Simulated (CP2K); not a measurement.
# Energy of K$_{2}$S along an even scaling of the cell

System: K$_{2}$S (3 atoms in the cell).
Method: Kohn-Sham DFT of a periodic cell, PBEsol, GTH-PBE with UZH-TZVP basis, no spin polarisation (CP2K 2026.2).

The 6 runs differ only in the geometry, by an even scaling of the cell at fixed fractional positions. The structure derives from a Materials Project entry.

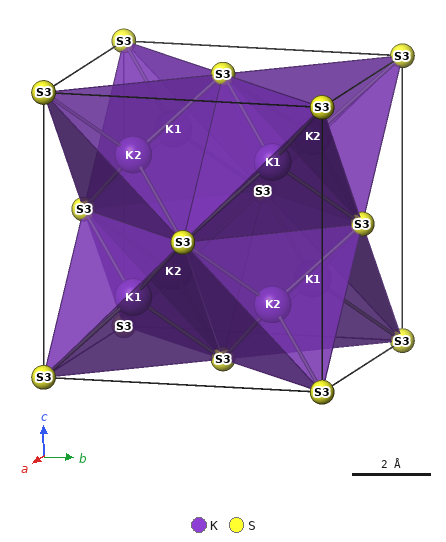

Figure 1. The structure of run 4 (polyhedral view of the cell 4 times as large as that of the calculation, set on its symmetry axes, seen slightly off an axis; polyhedra are completed across the faces of the cell; atoms are numbered from 1 in the order of the input).

### Input of run 4
```
&GLOBAL
  PROJECT k2s_eos
  RUN_TYPE ENERGY_FORCE
  PRINT_LEVEL LOW
&END GLOBAL
&FORCE_EVAL
  METHOD QS
  STRESS_TENSOR ANALYTICAL
  &DFT
    BASIS_SET_FILE_NAME BASIS_MOLOPT_UZH
    POTENTIAL_FILE_NAME POTENTIAL_UZH
    WFN_RESTART_FILE_NAME previous-RESTART.kp
    &MGRID
      CUTOFF 450
      REL_CUTOFF 60
      NGRIDS 5
    &END MGRID
    &QS
      METHOD GPW
      EPS_DEFAULT 1.0E-10
    &END QS
    &KPOINTS
      SCHEME MONKHORST-PACK 6 6 6
      GAMMA_CENTERED T
      SYMMETRY T
      SYMMETRY_BACKEND SPGLIB
    &END KPOINTS
    &SCF
      SCF_GUESS RESTART
      EPS_SCF 1.0E-6
      MAX_SCF 100
      ADDED_MOS 12
      CHOLESKY OFF
      EPS_EIGVAL 1.0E-7
      &DIAGONALIZATION ON
        ALGORITHM STANDARD
      &END DIAGONALIZATION
      &MIXING ON
        METHOD BROYDEN_MIXING
        ALPHA 0.4
        BETA 1.5
        NBUFFER 8
      &END MIXING
      &SMEAR ON
        METHOD FERMI_DIRAC
        ELECTRONIC_TEMPERATURE [K] 1160.452
      &END SMEAR
    &END SCF
    &XC
      &XC_FUNCTIONAL
        &GGA_X_PBE_SOL
        &END GGA_X_PBE_SOL
        &GGA_C_PBE_SOL
        &END GGA_C_PBE_SOL
      &END XC_FUNCTIONAL
    &END XC
    &PRINT
      &KPOINTS ON
      &END KPOINTS
      &MULLIKEN ON
      &END MULLIKEN
      &MO ON
        ENERGIES T
        OCCUPATION_NUMBERS T
        &EACH
          QS_SCF 0
        &END EACH
        ADD_LAST NUMERIC
      &END MO
    &END PRINT
  &END DFT
  &SUBSYS
    &CELL
      A 5.2771229806 0.0000000000 0.0000000000
      B 2.6385614902 4.5701225601 0.0000000000
      C 2.6385614902 1.5233741867 4.3087528708
      PERIODIC XYZ
    &END CELL
    &COORD
      SCALED
      K   0.2500000000 0.2500000000 0.2500000000
      K   0.7500000000 0.7500000000 0.7500000000
      S   0.0000000000 0.0000000000 0.0000000000
    &END COORD
    &KIND K
      BASIS_SET TZVP-MOLOPT-PBE-GTH-q9
      POTENTIAL GTH-PBE-q9
    &END KIND
    &KIND S
      BASIS_SET TZVP-MOLOPT-PBE-GTH-q6
      POTENTIAL GTH-PBE-q6
    &END KIND
    &PRINT
      &ATOMIC_COORDINATES ON
      &END ATOMIC_COORDINATES
      &CELL ON
      &END CELL
    &END PRINT
  &END SUBSYS
  &PRINT
    &FORCES ON
    &END FORCES
    &STRESS_TENSOR ON
    &END STRESS_TENSOR
  &END PRINT
&END FORCE_EVAL
```

Command:
```bash
OMP_NUM_THREADS=1 cp2k.psmp -i k2s_eos.inp -o k2s_eos.out
```

Run 5 differs from it as follows:
```diff
-      A 5.2771229806 0.0000000000 0.0000000000
-      B 2.6385614902 4.5701225601 0.0000000000
-      C 2.6385614902 1.5233741867 4.3087528708
+      A 5.3113909731 0.0000000000 0.0000000000
+      B 2.6556954865 4.5997995121 0.0000000000
+      C 2.6556954865 1.5332665040 4.3367325695
```

### Results, with one run withheld

```tsv
run	volume per atom (Å³)	free energy per atom, from the lowest run given (meV)	pressure (GPa)	gap on the mesh (eV)
1	31.921	3.36	0.86	2.40
2	32.601	0.73	0.39	2.35
3	33.280	0.00	−0.04	2.30
4	34.638	3.50	−0.76	2.20
5	35.317	?	?	?
6	35.997	12.51	−1.34	2.11
```

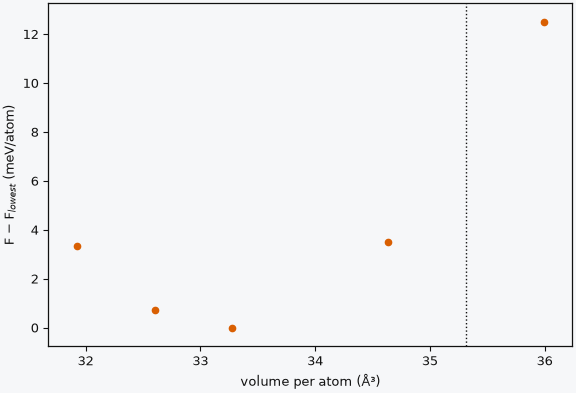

Figure 2. Free energy per atom of the runs given; the dotted line marks run 5.

Estimate the energy of run 5 from the others.

A cubic polynomial in V^(−2/3) (the Birch–Murnaghan form), fitted to the 5 runs given, misses them by under 0.01 meV per atom. With x = V^(−2/3) − 0.09597 Å⁻², it reads F = 0.31609 − 795.85 x + 4.9306e+05 x² + 8.8602e+05 x³ (meV per atom). At run 5 it gives 7.38 meV per atom, and the run itself gives 7.39. The slope of the fit gives a pressure −dF/dV of −1.07 GPa there, and the run prints −1.07 GPa. The fit has its minimum at 33.216 Å³ per atom, where V d²F/dV² gives 19.9 GPa: the bulk modulus at this level, since symmetry fixes the shape and the positions. The gap on the mesh goes, without turning, from 2.40 eV in run 1 to 2.11 eV in run 6; run 5 has 2.16 eV. These are gaps of this functional on this mesh, which can miss the band edges; they aren't the measured gap.

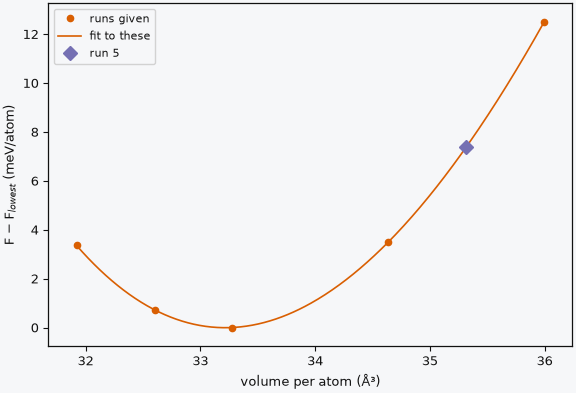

Figure 3. The fit and the withheld run.

### Some lines of the output (run 5)
```
[...]
 CELL| Volume [angstrom^3]:                                           105.952160
 CELL_REF| Volume [angstrom^3]:                                       105.952160
                        Smear method:                                FERMI_DIRAC
  Step     Update method      Time    Convergence         Total energy    Change
  Fermi energy:                                                 0.10339262599567
  Total energy:                                               -66.69903723062460
  Total energy (extrapolated to T->0):                        -66.69903710850220
 MO| E(Fermi):            0.103393 a.u.          2.813456 eV
```

Run times: 6 timed runs behind this (PBEsol single point; inputs of 3 atoms) took 53 to 77 s of wall time each (median 65 s), on one thread of AMD EPYC 7R43 (Zen 3). The hosts were shared with other jobs.
